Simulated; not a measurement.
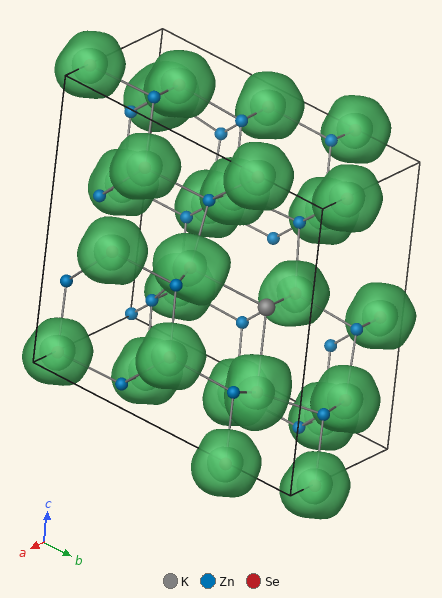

Figure 1: KZn15Se16 (cell with a defect). Isosurface of the electron localisation function at 0.7 (green), seen slightly off an axis. Core shells and regions of very low density are left out. Sticks mark near contacts.

Spin-polarised.

All numbers below come from DFT PBE, scalar-relativistic, plane waves, PAW.

Core electrons are frozen (PAW), and the valence fields are smoothed inside the atomic spheres.

Question: What do the ELF domains correspond to?

Answer: At this value the surface marks out 16 regions wrapped around Se (the valence shell of each), counted in one cell of 32 atoms. Any copies at cell faces, edges or corners count once. Along the contacts the grid gives the following. Zn–Se (2.42 Å): the ELF is about 0.55 at the midpoint. K–Se (2.94 Å): the ELF is about 0.20 at the midpoint and 0.10 at its lowest between the atoms: no localised pair shows between them.

The PBE relaxation behind this (32 atoms in its input) needed 2.8 min on 8 threads of Arm Neoverse V1, with a peak memory of 4 GiB. The host was shared, so the time is rough. The program was a development build.
